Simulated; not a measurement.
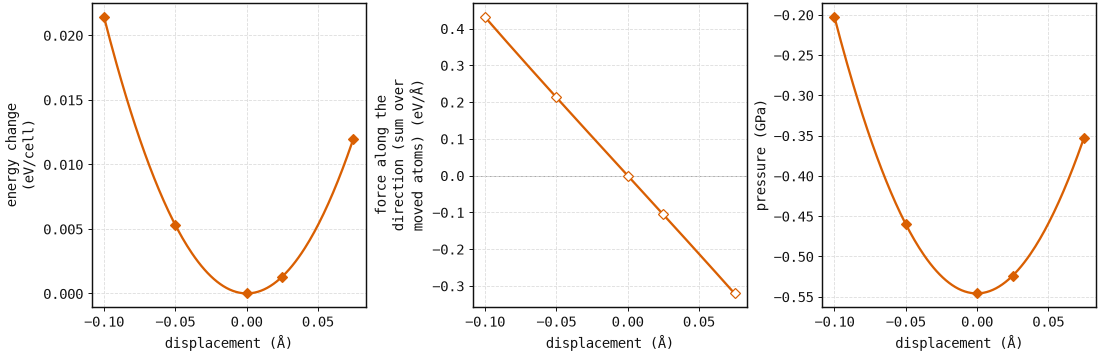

Method: all atoms of one element of a crystal moved along a line, all else fixed, by plane-wave density functional theory with PAW datasets, free energies less that of the undisturbed cell, pressure positive in compression; scalar-relativistic. Level: r2SCAN, no spin polarisation.

- wave cutoff: 500 eV
- k mesh: 16×16×16
- occupations: Gaussian
- smearing width: 0.15 eV
- k shift: (0, 0, 0) (mesh steps)
- start: as given
- moved element: Mg
- direction: (−0.5774, −0.5774, −0.5774) (Cartesian unit vector)

Structure:
```yaml
crystal:
  lattice:
    - [3.16000, 0.00000, 0.00000]
    - [0.00000, 3.16000, 0.00000]
    - [0.00000, 0.00000, 3.16000]
  atoms:
    - { symbol: Mg, position: [0.00000, 0.00000, 0.00000] }
    - { symbol: Pd, position: [0.50000, 0.50000, 0.50000] }
```

Energy change, force along the direction (sum over moved atoms) and pressure against displacement for MgPd, space group Pm-3m (No. 221).

The energy rises on both sides of the starting structure, which is therefore the lowest of these points. The energy change is 0.0214 eV/cell at displacement −0.100 Å and 0.0120 eV/cell at 0.075 Å; the lowest computed point is at displacement 0.000 Å (0.0000 eV/cell). The force along the direction (sum over moved atoms) falls from 0.4309 eV/Å at displacement −0.100 Å to −0.3208 eV/Å at 0.075 Å, and changes sign near 0.000 Å. The pressure goes from −0.203 GPa at displacement −0.100 Å to −0.353 GPa at 0.075 Å, not monotonically, with a low of −0.546 GPa at 0.000 Å.

Keep in mind: reference crystal is not relaxed.

Run times: 5 of the runs behind this (r2SCAN single point; inputs of 2 atoms) took 12 to 18 s of wall time each (median 18 s), on one thread of Arm Neoverse V2 (where recorded). Some hosts were shared, and the program was a development build.
